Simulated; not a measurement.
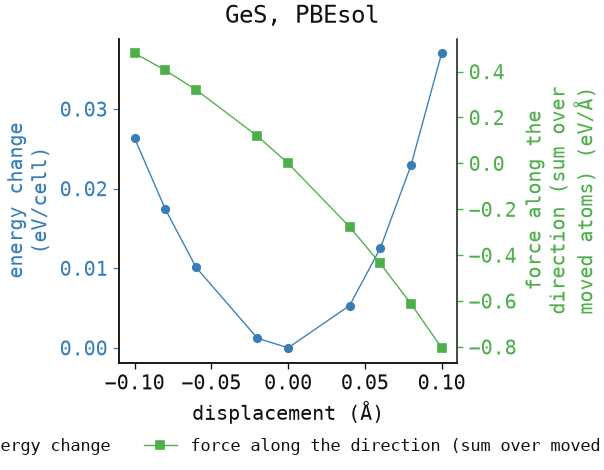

Plotted: energy change and force along the direction (sum over moved atoms) against displacement for GeS, space group Cmcm (No. 63).

Structure:
```
CELL_PARAMETERS angstrom
1.90590 -5.27562 0.00000
1.90590 5.27562 0.00000
0.00000 0.00000 3.79550
ATOMIC_POSITIONS crystal
Ge 0.86944 0.13056 0.25000
Ge 0.13056 0.86944 0.75000
S 0.64408 0.35592 0.25000
S 0.35592 0.64408 0.75000
```

Method: one atom of a crystal moved along a line, all else fixed, by plane-wave density functional theory with PAW datasets, free energies less that of the undisturbed cell; scalar-relativistic. Level: PBEsol, no spin polarisation.

wave cutoff 420 eV; k mesh 10×10×10; occupations Gaussian; smearing width 0.03 eV; k shift (0, 0, 0) (mesh steps); start relaxed; moved atom 1; direction (0, 1, 0) (Cartesian unit vector).

Question: Is the given structure stable along this path?

Answer: Yes: the energy rises on both sides of the starting structure, which is therefore a minimum along this path.

Question: What does the force along the direction (sum over moved atoms) do across the range?

Answer: It falls from 0.48 eV/Å at displacement −0.10 Å to −0.80 eV/Å at 0.10 Å, and changes sign near 0.00 Å.

Question: What does the calculation give for the harmonic force constant k (E = k x²/2 near the start)?

Answer: 6.24 eV/Å².

Timing: 9 of the runs behind this (PBEsol single point; inputs of 4 atoms) took 12 to 36 s of wall time each (median 28 s), on 1 to 2 threads of Arm Neoverse V2 or Intel Xeon Platinum 8259CL (Skylake/Cascade Lake). Launch command of the longest: `dft run input.yaml --threads 1 --pin off --max-ram 2560MiB --backend cpu --events-out ev --progress --plain --runs-dir out`. The hosts were shared, so the times are rough. The program was a development build.
